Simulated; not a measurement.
**KCuO₂: a failed or faulty run and its cure**

System: KCuO₂ (8 atoms in the cell).
Method of run 1: DFT, r2SCAN, plane waves, PAW, U = 7.24 eV, J = 0.62 eV on Cu d.

The structure derives from an entry of the Crystallography Open Database. Text and figures count atoms from 1; the logs count them from 0 in places.

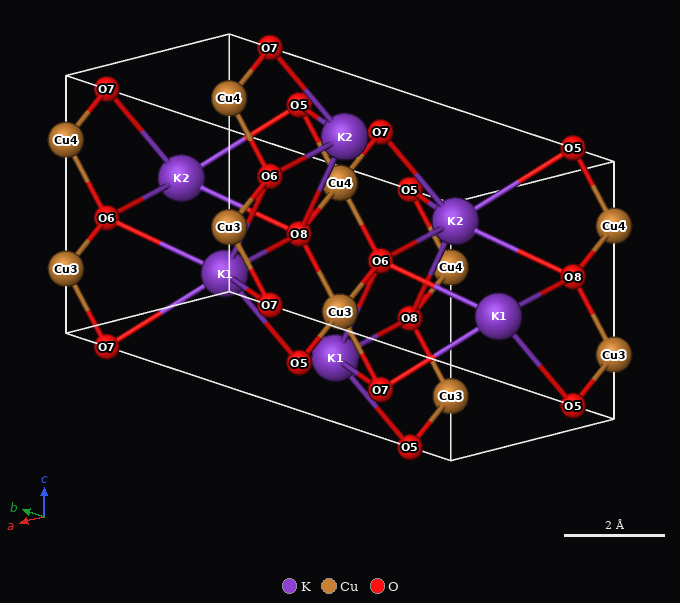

Figure 1. The structure (ball-and-stick view of the cell 2 times as large as that of the calculation, set on its symmetry axes, seen at an oblique angle; atoms are numbered from 1 in the order of the input).

**Input, run 1**
```yaml
crystal:
  lattice:
    - [2.18771355, 5.88229616, 0.0]
    - [2.18771355, -5.88229616, 0.0]
    - [0.0, 0.0, -5.42673109]
  atoms:
    - { symbol: K, position: [0.3, 0.7, 0.75] }
    - { symbol: K, position: [0.7, 0.3, 0.25] }
    - { symbol: Cu, position: [0.0, 0.0, 0.75] }
    - { symbol: Cu, position: [0.0, 0.0, 0.25] }
    - { symbol: O, position: [0.106, 0.894, 0.0] }
    - { symbol: O, position: [0.894, 0.106, 0.5] }
    - { symbol: O, position: [0.894, 0.106, 0.0] }
    - { symbol: O, position: [0.106, 0.894, 0.5] }
  symmetry: { detect: false }
kpoints:
  mp_grid: { grid: [8, 8, 6], shift: [0, 0, 0] }
magnetization:
  spin_polarized: true
scf:
  occupations: { method: fermi_dirac }
hamiltonian:
  pseudopotentials: { kind: paw }
  xc: r2scan
  hubbard:
    projectors: all-electron-ortho-atomic
    sites: [{ species: Cu, l: d, u: 7.24, j: 0.62 }]
basis:
  ecutwfc: 500
output:
  forces: true
  stress: true
  eigenvalues: true
```

Command:
```bash
dft run input.yaml --threads 1 --pin off --max-ram 2560MiB --backend cpu --events-out ev --progress --plain --runs-dir out
```

Hardware: 1 thread of Arm Neoverse V2, 112 GiB of memory available, shared host.

**End of the output (run 1)**
```
[...]
K: projections on atomic orbitals take those of the free atom [Ne] 3s2 3p6 4s1, of charge +0.00 (hamiltonian.pseudopotentials.projection_atoms); the dataset's partial waves leave at most 2.3e-7 of an orbital's norm unspanned inside its sphere
Cu: projections on atomic orbitals take those of the free atom [Ne] 3s2 3p6 3d10 4s1, of charge +0.00 (hamiltonian.pseudopotentials.projection_atoms); the dataset's partial waves leave at most 2.0e-6 of an orbital's norm unspanned inside its sphere
O: projections on atomic orbitals take those of the free atom [He] 2s2 2p4, of charge +0.00 (hamiltonian.pseudopotentials.projection_atoms); the dataset's partial waves leave at most 1.9e-8 of an orbital's norm unspanned inside its sphere
band count auto-derived: 49 (N_el = 80.0; filled up to band 40; 48 by the electrons, moments and atoms)
Engine: dft, aarch64-unknown-linux-gnu
Pseudopotentials: kind: paw
Pseudopotential: K, paw, valence charge 9, recommended cutoff 500 eV (meta_gga), K.paw
Pseudopotential: Cu, paw, valence charge 19, recommended cutoff 500 eV (meta_gga), Cu.paw
Pseudopotential: O, paw, valence charge 6, recommended cutoff 500 eV (meta_gga), O.paw
Functional definition: r2SCAN
  parameter k0 = 0.174
  parameter k1 = 0.065
  parameter a1 = 4.9479
  exchange = r2scan_x(k0 = k0, k1 = k1, a1 = a1)
  correlation = r2scan_c
Error: memory limit exceeded: the `energy derivatives` phase needs 2.73 GiB against the run's memory maximum of 2.50 GiB; largest carriers: wavefunctions 1.02 GiB, hubbard atomic tables 0.48 GiB, hubbard raw tables 0.48 GiB, unmodelled-tail allowance 0.28 GiB, ion tables 0.15 GiB; this run sums exchange and correlation above basis.xc_grid: 1 (its plan line states the level, which a resume's fixed deck keeps): xc box scratch, where this phase holds it, is freed by typing basis.xc_grid: 1 where that is served, the dense box, on which forces and the stress change with where the atoms sit on the grid; above 1 it holds sets of fields, each of the dense FFT grid's size, one where xc_sum_sets_ram_shed is told, and more where that grid is small for the threads, which a lower --threads can ease, or where more sets divide its points along the first axis more evenly among the threads; basis.xc_grid: 2 can take less where it holds more than four sets; beside a kernel that the sum folds it holds no such fields, which stand under nonlocal-correlation fold; on files that bring a core charge a lower level frees more under converged xc re-evaluation or converged xc re-evaluation excess, where this phase holds it, and far more under ion tables or, behind the SCF, source scf tables, which hold that charge on the exchange–correlation grid, the cube of the level in points for each point of the dense grid (where the key is left out runs that use forces, runs that use the stress, dielectric runs by a finite field, finite-displacement phonons, runs of phonons.displacement_patterns under a GGA or a meta-GGA, phonons by method: dfpt, dielectric runs by the response, runs on support functions, runs on PAW files under a meta-GGA or a hybrid on one, runs at kind: all_electron or under a hybrid on a GGA, runs under a text's formulas of a gradient, and runs on PAW files that evaluate rPW86 or Becke's exchange or LYP's correlation can take a finer level, which can go by the root key accuracy; a number is taken as typed; a frozen pass over a finer state takes that state's level too); a lower level also moves a phonon response's frequencies, a U that a linear-response series measures and a field's Born charges, by the response (dielectric, § Limitations, in the input reference) or by a finite field; with basis.ecutrho_ratio left out a phonons.method: dfpt run under a GGA can take a denser grid at level 1, and more memory; under checkpoint.post_process_only, output.atomic_orbital_hamiltonian's pass stands at its saved state's level: that level is lowered only in the run that saves the state, and a lower --threads takes less chiefly on a dense grid that is small for the threads; these 49 bands are the automatic count; the count by the electrons, moments and atoms is 48; an scf.n_extra_bands on which a cell solves 48 bands in all can need less memory (or more, where it leaves more of the atoms' orbitals to be made) and can leave out the levels over it with their charge, which can shift the free energy and, with no warning, what is differenced from one; wavefunction blocks cannot be spilled: the DFT+U terms tabulate every k-point at once
with nothing else changed it takes a maximum of at least 2.74 GiB, with nothing to spare, and 3.01 GiB leaves up to a tenth: --max-ram 3.01GiB where that set the maximum, else more of the term that did, and with no share typed, where 3.01 GiB is over 0.88 of the host's memory or its container's limit, a share of 0.88 or more that holds the maximum too (--max-ram-frac F), where one does; The budget is ten elevenths of this run's memory maximum, which was set by `override`, `--max-ram`. Only more of that lifts it, as far as the next of its terms, where there is one: `probe`, the memory found free on the host or within its container's limit (plus what this process already holds); `hard-limit-fraction`, `--max-ram-frac`'s share of the host's memory or its container's limit, at most the whole. Or run on fewer --threads (every phase holds memory for each worker), or reduce the deck (k-points, bands, cutoff, basis.xc_grid; a resume cannot: its deck is fixed); --dry-run prints the memory plan (there is none under scf.eigensolver.kind: dense, nor of a phonons: deck that is refused for the q-mesh of its integrals; under relax.cell it leaves out what runs after the relaxation; the manual's page Python interface lists what else it leaves out, under The engine at run.memory_plan())
```

What went wrong, and how is the input to be mended?

Settings noted for this run: kpoints.mp_grid.grid set to [8, 8, 6] (from [5, 5, 4]); crystal.symmetry set to {"detect": false}. The program refused the input: “memory limit exceeded: the `energy derivatives` phase needs 2.73 GiB against the run's memory maximum of 2.50 GiB; largest carriers: wavefunctions 1.02 GiB, hubbard atomic tables 0.48 GiB, hubbard raw tables 0.48 GiB, unmodelled-tail allowance 0.28 GiB, ion tables 0.15 GiB …”

A run of the same system that converges differs from this input as follows (lines with − go, lines with + come):
```diff
-  symmetry: { detect: false }
-  mp_grid: { grid: [8, 8, 6], shift: [0, 0, 0] }
+  mp_grid: { grid: [5, 5, 4], shift: [0, 0, 0] }
```

**Output, shortened to warnings, some set-up lines, iterations and results (run 2)**
```
Basis set: ecut = 500 eV, 3533 PW (Γ), exchange–correlation on 192×192×160 points (64 copies of the dense FFT grid, shifted against one another)
Symmetry: 8 space group operations
k-points: 27 of 100
Initial density: superposition of atomic densities (chi_scale 0.1, normalization cell, long waves kept (reshape's long-wave potential 0.06 eV rms))
[...]
SCF iter   1: F=—  HF=-18616.985014 eV  |F-HF|=—  |Δ(HF+E_count)|=         —  Δρ=3.29e-2 (↑3.29e-2 ↓3.29e-2)  dr2=5.43e0  dr2_τ=3.97e-2  dr2_m=0.00e0  M=0.000 μB ∫|m|=0.000 …
SCF iter   2: F=—  HF=-18616.268636 eV  |F-HF|=—  |Δ(HF+E_count)|=   7.16e-1  Δρ=2.16e-2 (↑2.16e-2 ↓2.16e-2)  dr2=2.66e0  dr2_τ=1.82e-2  dr2_m=0.00e0  M=0.000 μB ∫|m|=0.000 …
SCF iter   3: F=—  HF=-18612.562388 eV  |F-HF|=—  |Δ(HF+E_count)|=    3.71e0  Δρ=6.58e-2 (↑6.58e-2 ↓5.70e-2)  dr2=3.39e0  dr2_τ=2.24e-1  dr2_m=3.39e0  M=3.980 μB ∫|m|=3.981 …
SCF iter   4: F=—  HF=-18614.968573 eV  |F-HF|=—  |Δ(HF+E_count)|=         —  Δρ=3.57e-2 (↑2.86e-2 ↓3.57e-2)  dr2=1.63e0  dr2_τ=6.23e-2  dr2_m=7.62e-1  M=1.544 μB ∫|m|=1.920 …
SCF iter   5: F=—  HF=-18617.038502 eV  |F-HF|=—  |Δ(HF+E_count)|=    2.07e0  Δρ=5.77e-2 (↑5.77e-2 ↓4.55e-2)  dr2=7.25e0  dr2_τ=8.07e-2  dr2_m=1.13e0  M=0.044 μB ∫|m|=0.708 …
[... 8 lines ...]
SCF iter  14: F=—  HF=-18616.860921 eV  |F-HF|=—  |Δ(HF+E_count)|=   7.81e-5  Δρ=5.19e-5 (↑5.19e-5 ↓5.19e-5)  dr2=1.33e-5  dr2_τ=2.53e-8  dr2_m=0.00e0  M=0.000 μB ∫|m|=0.000 …
SCF iter  15: F=—  HF=-18616.860922 eV  |F-HF|=—  |Δ(HF+E_count)|=   1.61e-6  Δρ=1.36e-5 (↑1.36e-5 ↓1.36e-5)  dr2=6.55e-7  dr2_τ=4.74e-9  dr2_m=0.00e0  M=0.000 μB ∫|m|=0.000 …
SCF iter  16: F=—  HF=-18616.860922 eV  |F-HF|=—  |Δ(HF+E_count)|=   1.08e-7  Δρ=5.33e-6 (↑5.33e-6 ↓5.33e-6)  dr2=1.10e-7  dr2_τ=6.26e-10  dr2_m=0.00e0  M=0.000 μB ∫|m|=0.000 …
SCF iter  17: F=-18616.860922 eV  HF=-18616.860922 eV  |F-HF|=4.87e-10  |Δ(HF+E_count)|=   4.56e-9  Δρ=6.40e-7 (↑6.40e-7 ↓6.40e-7)  dr2=1.50e-9  dr2_τ=3.15e-11  dr2_m=0.00e0  …
SCF 1 converged in 17 iterations: F = -18616.860922 eV  dr2 = 1.50e-9
SCF converged after 17 iterations
Magnetization: 0.0000 μB (40.0000 up, 40.0000 down)
Absolute magnetization: 0.0000 μB (∫|ρ↑−ρ↓|)
Spin contamination: 0.0000 ħ² per cell (⟨S²⟩ above its minimum at these occupations)
Per-site moments (μB) at R_I (Å): [(0.0, 1.0952339171756318), (0.0, 1.0952339171756318), (0.0, 0.7601328381515658), (0.0, 0.7601328381515658), (0.0, 0.7601328381515658), (0.0, 0.7601328381515658), (0.0, 0.7601328381515658), (0.0, 0.7601328381515658)]
Free energy (F): -18616.860922 eV
Harris-Foulkes:  -18616.860922 eV  (|F-HF|=4.87e-10)
Internal energy: -18616.860280 eV  (E = F + TS)
E sigma→0 (E₀):  -18616.860601 eV
Entropy (-TS):   -0.000643 eV (-0.080 meV/atom)
Fermi energy:    4.398716 eV
--- Per-component energies (eV) ---
  E_band       = -1555.979659
  E_kinetic    = 1801.260145
  E_local      = -16655.562597  (includes V_loc(G=0)·N_el)
  E_nonlocal   = 989.543251
  E_hartree    = 7240.410656
  E_xc         = -727.936033
  E_vxc        = -1043.977602  (∫ρ·V_xc dr)
  E_hubbard    = 3.533246  (on-site DFT+U / exact-exchange correction)
  E_vhub       = -54.219093  (the Hubbard potential's part of the band-sum identity)
  E_paw        = -5551.251743  (= ΣΔE_a)
  E_vpaw       = -1141.948703  (= ΣTr[D̂ρ^β])
  E_aug_tail   = 0.004078  (compensation charges beyond the density's cutoff)
  E_vtau       = 68.094841  (kinetic-family band-sum trace: ∫τ·v_τ [+ j·A + Jᵃ·Aᵃ] dr)
  E_ewald      = -5715.738932
  E_core_change = -1.122350  (= ΣΔE_core)
  E_smearing   = -0.000643  (= −TS)
  E_closure    = -0.000000  (closes the sum)
  Σ components = -18616.860922   (vs F -18616.860922, Δ=0.00e0)
--- DFT+U+J on-site energies (Liechtenstein; fll double counting; per corrected site; eV) ---
  site 2 (l=d): U=7.2400  J=0.6200  Tr N=9.2576  E_int=268.087351  E_dc=266.320728  E_U=1.766623
  site 3 (l=d): U=7.2400  J=0.6200  Tr N=9.2576  E_int=268.087351  E_dc=266.320728  E_U=1.766623
--- Forces (eV/Å), atoms counted from 1 ---
  atom   1  K      0.00000000     0.05109571     0.00000000
  atom   2  K      0.00000000    -0.05109571    -0.00000000
  atom   3  Cu     0.00000000     0.34287222     0.00000000
  atom   4  Cu     0.00000000    -0.34287222    -0.00000000
  atom   5  O      0.00000000    -0.26575676    -0.17955838
  atom   6  O      0.00000000     0.26575676    -0.17955838
  atom   7  O      0.00000000     0.26575676     0.17955838
  atom   8  O     -0.00000000    -0.26575676     0.17955838
  max |Σ_I F_I| component: 5.55e-17 eV/Å
--- Stress (GPa, compression-positive) ---
       -0.185440      -0.000000      -0.000000
       -0.000000      -2.174860      -0.000000
       -0.000000      -0.000000      -1.354783
  P = ⅓ Tr σ = -1.2384 GPa (-12.384 kbar)
Occupation matrices written to [file]
```

**The two runs side by side**

```csv
quantity,run 1,run 2
outcome,refused,converged
free energy per atom (eV),–,−2327.1076
net moment of the cell (μB),–,0.00
absolute moment of the cell (μB),–,0.00
pressure (GPa),–,−1.24
volume per atom (Å³),–,17.46
largest force (eV/Å),–,0.343
SCF iterations,–,17
irreducible k-points,–,27
plane waves at Γ,–,3533
```

Notes on run 2: The program warns: spin is on but no starting moments are given.
